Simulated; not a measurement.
Cell and atoms:

```xyz
3
Lattice="3.3062 0.0000 0.0000 -1.6531 2.8632 0.0000 0.0000 0.0000 5.1044" Properties=species:S:1:pos:R:3 pbc="T T T"
Hf    0.0000    0.0000    0.0000
S     1.6531    0.9544    3.5940
S     0.0000    1.9088    1.5104
```

What would you see if this were drawn?

Chemical formula HfS₂. It takes space group P-3m1 (No. 164) on a primitive hexagonal lattice. This arrangement goes by the name cadmium iodide (CdI₂, 1T) type. The cell comprises 1 formula unit: 1 Hf, 2 S. Hf is coordinated by six S in an octahedral arrangement at 2.43 Å. The S atoms are each bonded to three Hf in a trigonal pyramidal arrangement at 2.43 Å. Some metal-metal contacts may not be counted. The contacts within bonding distance build HfS2 layers parallel to (001).

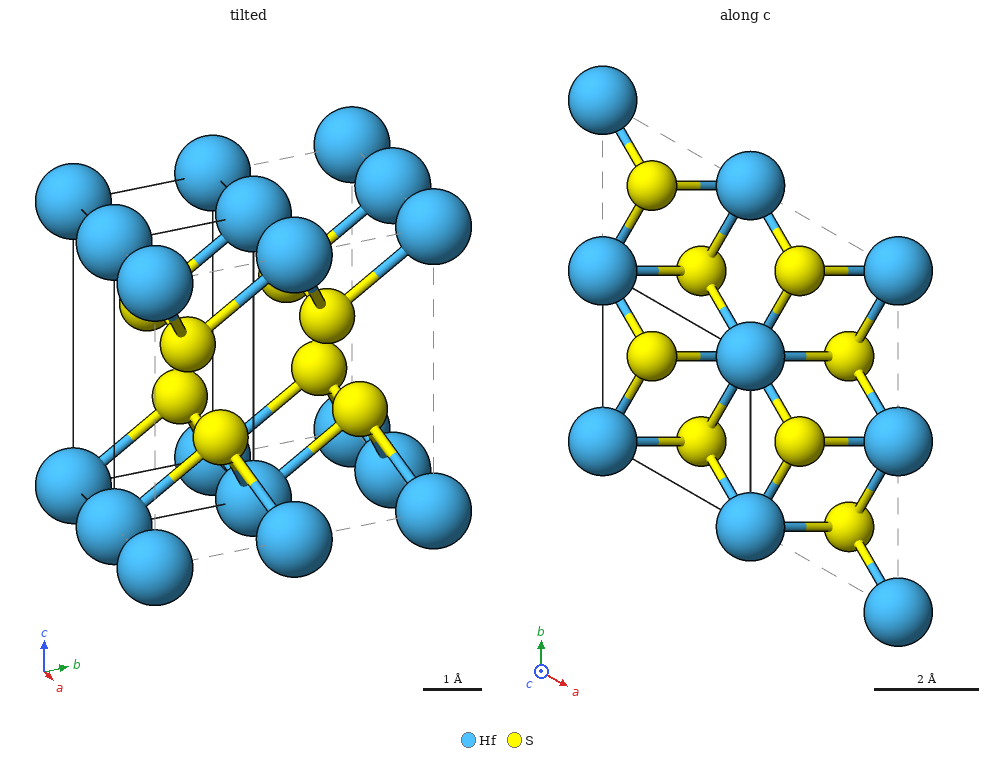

The figure gives a ball-and-stick picture of the atoms, viewed slightly off an axis and along the c axis. The picture spans 2×2×1 cells, one conventional unit cell being drawn with solid lines.

The cell started as a structure listed in the Materials Project. It was relaxed with DFT PBEsol, scalar-relativistic, plane waves, PAW under a constraint or pressure on the cell, so some stress remains.

At this level of theory the cell isn't at rest (compressed, at 25 GPa), so its distances can differ from those at equilibrium, the more so the softer the solid.

Cost: the PBEsol cell relaxation behind this (3 atoms in its input) took 86 s on one thread of Arm Neoverse V2, with a peak memory of 0.42 GiB. Command: `dft run input.yaml --threads 1 --pin off --max-ram 3072MiB --backend cpu --events-out ev --progress --plain --runs-dir out`. The host was shared, so the time is rough. The program was a development build.
